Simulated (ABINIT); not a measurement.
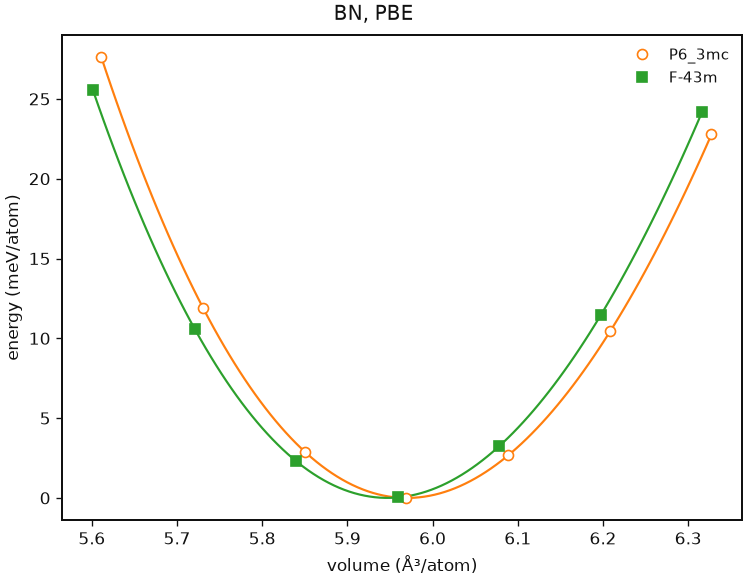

The plot gives the computed energy against volume, with one curve for each structure, for BN. Each energy curve has its own zero, so the curves don't rank the structures.

Method: plane-wave DFT, no spin polarisation; energies at scaled volumes of the given cell, shape and fractions fixed, counted from the fit's minimum, third-order Birch-Murnaghan fit (ABINIT 10.8.3). Level: PBE.

- occupations: Fermi–Dirac
- smearing width: 0.05 eV

Settings that differ: P6_3mc: wave cutoff 680 eV, k mesh 12×12×6, potentials JTH-PAW-PBE-v2.0; F-43m: wave cutoff 1140 eV, k mesh 13×13×13, potentials PseudoDojo-NC-SR-PBE-v0.4.1-standard.

Give the values behind the plot as a table.

P6_3mc:
```json
{"volume (Å³/atom)": "5.6110", "energy (meV/atom)": "27.61"}
{"volume (Å³/atom)": "5.7303", "energy (meV/atom)": "11.92"}
{"volume (Å³/atom)": "5.8497", "energy (meV/atom)": "2.89"}
{"volume (Å³/atom)": "5.9691", "energy (meV/atom)": "0.00"}
{"volume (Å³/atom)": "6.0885", "energy (meV/atom)": "2.66"}
{"volume (Å³/atom)": "6.2079", "energy (meV/atom)": "10.43"}
{"volume (Å³/atom)": "6.3273", "energy (meV/atom)": "22.79"}
```

F-43m:
```json
{"volume (Å³/atom)": "5.6017", "energy (meV/atom)": "25.55"}
{"volume (Å³/atom)": "5.7209", "energy (meV/atom)": "10.61"}
{"volume (Å³/atom)": "5.8401", "energy (meV/atom)": "2.31"}
{"volume (Å³/atom)": "5.9593", "energy (meV/atom)": "0.03"}
{"volume (Å³/atom)": "6.0785", "energy (meV/atom)": "3.23"}
{"volume (Å³/atom)": "6.1977", "energy (meV/atom)": "11.44"}
{"volume (Å³/atom)": "6.3168", "energy (meV/atom)": "24.19"}
```

Keep in mind: pressures at fixed basis lie under the slope of the energies; the cutoff is too low for a sound stress, which is left out (P6_3mc); the atomic fractions, and in a volume scan the shape, are frozen while scaling, which makes layered, chain and framework solids too stiff.

Of two timed runs behind this (PBE equation of state; inputs of 2 to 4 atoms), the shorter took 59 s of wall time and the longer 2.3 min, on one thread of AMD EPYC 9R45 (Zen 5) or Intel Xeon Platinum 8488C (Sapphire Rapids). Launch command: `abinit run.abi > log 2>&1`. The hosts were shared, so the times are rough.
